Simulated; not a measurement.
**CdS: density, localisation and related maps**

```cif
data_structure
_symmetry_space_group_name_H-M 'P 1'
_symmetry_Int_Tables_number 1
_cell_length_a 5.4949
_cell_length_b 5.4949
_cell_length_c 5.4949
_cell_angle_alpha 90.000
_cell_angle_beta 89.999
_cell_angle_gamma 90.000
_cell_volume 165.91
loop_
_atom_site_label
_atom_site_type_symbol
_atom_site_fract_x
_atom_site_fract_y
_atom_site_fract_z
_atom_site_occupancy
Cd1 Cd 0.50004 0.50000 0.99996 1
Cd2 Cd 0.00004 0.50000 0.49996 1
Cd3 Cd 0.99996 0.00000 0.00004 1
Cd4 Cd 0.49996 0.00000 0.50004 1
S1 S 0.49999 0.00000 0.00001 1
S2 S 0.99999 0.00000 0.50001 1
S3 S 0.00001 0.50000 0.99999 1
S4 S 0.50001 0.50000 0.49999 1
```

Space group Fm-3m; a structure taken from a database or generated by program, which may or may not match a known phase.

These are results of DFT PBE, scalar-relativistic, plane waves, PAW, not measurements.

In a PAW calculation such maps are meaningful between the atoms, not at the nuclei.

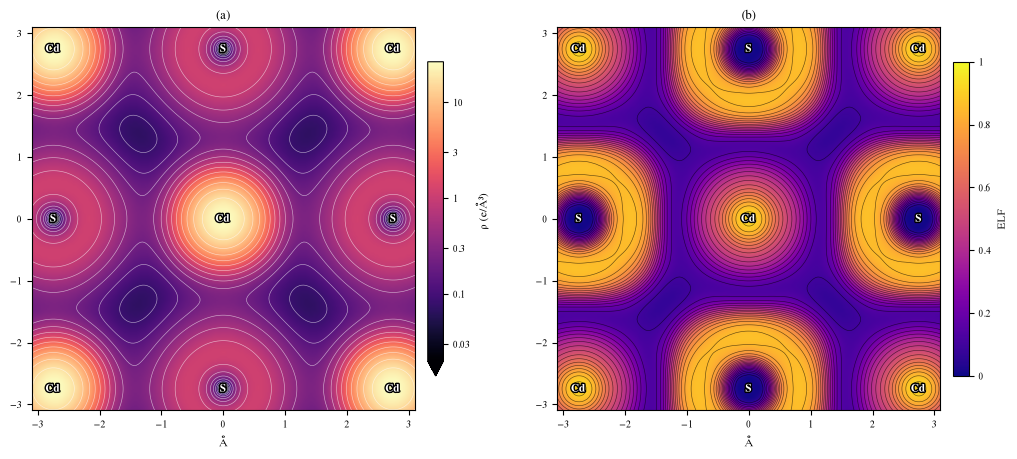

Figure 1. (a) valence charge density (pseudo); (b) ELF on the (010) plane of the conventional cell.

### Read the bonding off the picture.

- The plane passes through Cd and S nuclei.
- Cd–S (2.75 Å): ρ is about 0.27 e/Å³ halfway; the ELF peaks at about 0.85 in the valence shell of S, 0.8 Å from its nucleus, and drops to about 0.15 between the two atoms.
- Between the atoms the lowest density in this plane is 0.07 e/Å³.
- The features right at Cd lie inside the PAW spheres, where the map follows smoothed inner orbitals and isn't to be read closely.

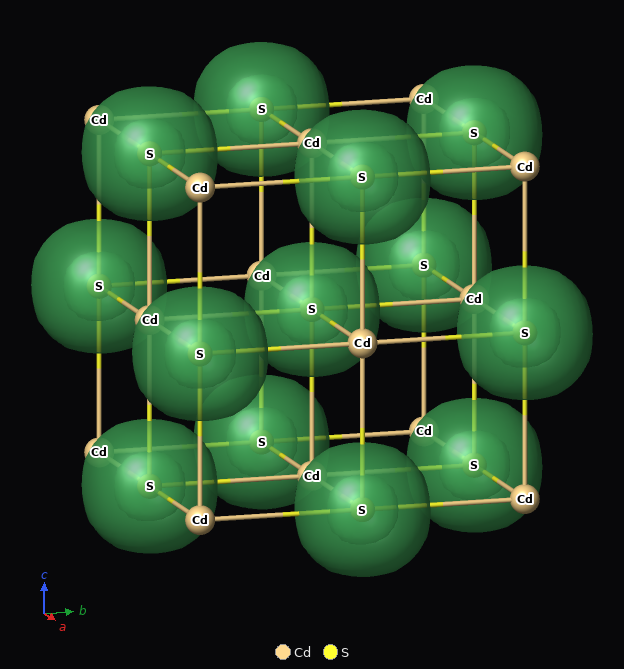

Figure 2. Isosurface of the ELF at 0.75 (green), seen slightly off an axis. Only the valence region is drawn (cores and ρ < 0.01 e/Å³ removed). Sticks mark near contacts.

### What do the ELF domains correspond to?

At this value the surface marks out four regions wrapped around S (the valence shell of each), counted in one cell of 8 atoms. Regions shared between cells count once.

### Does the calculation make it a metal, or give it a gap?

It is gapped, with a Kohn–Sham gap of 0.26 eV at the computed k-points, an upper bound to the gap of this method.

Cost: a run of the PBE cell relaxation behind this (4 atoms in its input) took 5.7 min of wall time on one thread of Intel Xeon at 2.5 GHz (Skylake/Cascade Lake), with a peak memory of 0.62 GiB. The command was `dft run input.yaml --threads 1 --pin off --max-ram 2560MiB --backend cpu --events-out ev --progress --plain --runs-dir out`. The host was shared, and the program was a development build.
